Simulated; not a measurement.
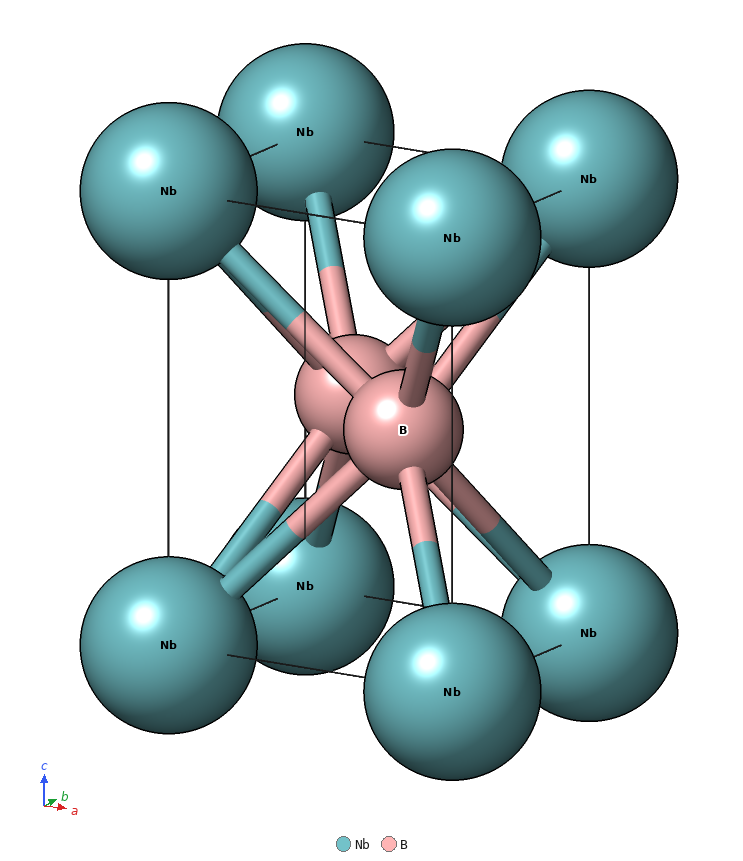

Ball-and-stick representation of a periodic structure, projected slightly off an axis. The frame is the conventional unit cell; atoms at its boundary are shown with their periodic copies. Cell: a = 3.11 Å, b = 3.11 Å, c = 3.33 Å, α = 90.00°, β = 90.00°, γ = 120.00°.

The structure comes from a structure as deposited in the Crystallography Open Database. Earlier steps of the study may have refined or changed the cell and positions. A calculation with the program used it as input.

### Summary of the structure:

The structure is one of NbB2. It belongs to space group P6/mmm (No. 191) and has a primitive hexagonal lattice. Among the common structure types it is AlB₂ type. With Z = 1, the cell contains 1 Nb, 2 B. Around each Nb lie twelve B at about 2.4 Å. Around each B lie six Nb and three B (about 2.4 Å to Nb, 1.8 Å to B). Some metal-metal contacts may not be counted. The bonds build a three-dimensional framework.

All computed values are from the program, DFT LDA, scalar-relativistic, plane waves, PAW. Settings: a kinetic-energy cutoff of 420 eV, k-mesh 18×18×14, Gaussian smearing of 0.1 eV, no spin polarisation.

### Is it conducting or gapped at this level?

No gap: in this calculation bands cross the Fermi level.

### Give the Bader charge of each element.

Nb +1.26 e; B -0.63 e.

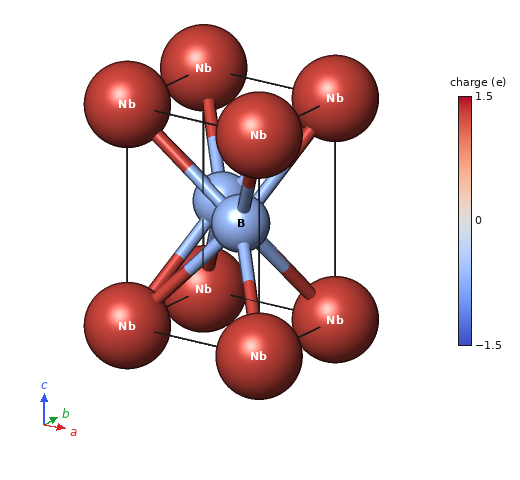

The atoms coloured by those charges. The run's cell of 3 atoms is drawn.

### Does this geometry sit at a stationary point of the energy?

No. All forces vanish to within 0.01 eV/Å. The pressure is -11.0 GPa, so the cell would contract.

The LDA single point behind this (3 atoms in its input) took 98 s of wall time on one thread of Intel Xeon at 2.5 GHz (Skylake/Cascade Lake), with a peak memory of 0.5 GiB. Command: `dft run input.yaml --threads 1 --pin off --max-ram 2560MiB --backend cpu --events-out ev --progress --plain --runs-dir out`. The host was shared, and the program was a development build.
